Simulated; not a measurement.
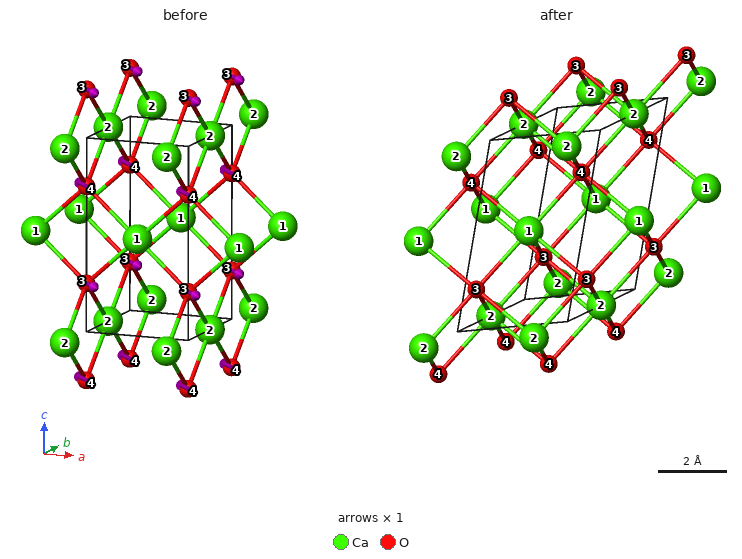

The structure of solid CaO (a generated structure, set up in C2/c) (coarse preliminary run) before (left) and after (right) a relaxation, at one scale. The purple arrows give the displacements (the part carried along by the change of the cell is left out), at their true length.

A ball-and-stick model of the cell of the calculation, seen slightly off an axis.

Case: Cu → Ca on all its sites, cell and atoms relaxed.

All numbers below come from DFT r2SCAN, scalar-relativistic, plane waves, PAW.

Input file:
```yaml
crystal:
  lattice:
    - [3.2889767031, 0.0013959324, -0.0001367406]
    - [0.0460248744, 3.2887418467, 1.118e-07]
    - [0.0197458433, 0.0197092032, 5.9189330309]
  atoms:
    - { symbol: Ca, position: [0.5, 0.0, 0.5] }
    - { symbol: Ca, position: [0.0, 0.5, 0.0] }
    - { symbol: O, position: [0.0015252935, 0.9984057309, 0.2499998059] }
    - { symbol: O, position: [0.9984747065, 0.0015942691, 0.7500001941] }
basis:
  ecutwfc: 500
kpoints:
  mp_grid: { grid: [6, 6, 4] }
hamiltonian:
  xc: r2scan
scf:
  occupations: { method: gaussian, width: 0.1 }
output:
  forces: true
  stress: true
  eigenvalues: true
relax:
  adjacent_minimum: "off"
  f_tol: 0.05
  max_steps: 60
  cell: { stress_tol: 0.5 }
```

Launched with:
```bash
dft run input.yaml --threads 1 --pin off --max-ram 2560MiB --backend cpu --events-out ev --progress --plain --runs-dir out
```

> Describe what moved and what it gained.

The run was cut off at its time limit before the program reported convergence, but its last step already meets the force threshold: the largest component is 0.0017 eV/Å against 0.05 eV/Å. The pressure is within 0.09 GPa of its target. The largest moves relative to the cell, 0.85 Å, are those of O3 and O4. O4 goes along [−1 1 0]. Ca stays in place. Cell: a = b 3.289 → 3.354 Å (+2.0 %), c 5.919 → 5.856 Å (−1.1 %), α 89.8° → 74.0°, β 89.8° → 74.0°, γ 89.2° → 60.9°. Volume −14.8 %. Among the contacts that change: Ca1–O3 3.936 → 2.402 Å, Ca1–Ca1 4.618 → 3.402 Å, Ca1–Ca2 3.766 → 3.391 Å, Ca1–O3 (another image) 2.212 → 2.402 Å. New near contacts form: Ca1–O3 (3.94 → 2.40 Å), Ca1–O4 (3.94 → 2.40 Å), Ca2–O3 (3.94 → 2.40 Å), Ca2–O4 (3.94 → 2.40 Å). Bond angles that change, for instance: Ca1–O4–Ca2 117.5° → 180.0°, Ca1–O4–Ca2 116.7° → 89.8°, Ca1–O4–Ca2 116.1° → 90.5°. Within 0.06 Å the space group is Cccm at the start and I4/mmm at the end; at a tighter tolerance it can be lower. Over 13 geometry steps the energy falls by 2.351 eV per cell of the calculation. The largest force component goes from 0.012 to 0.0017 eV/Å. The pressure goes from 8.74 to −0.09 GPa.

The r2SCAN cell relaxation behind this (4 atoms in its input) was stopped at its time limit after 4.2 min of wall time on one thread of Intel Xeon Platinum 8259CL (Skylake/Cascade Lake), with a peak memory of 0.57 GiB. The host was shared with other jobs. The program was a development build.
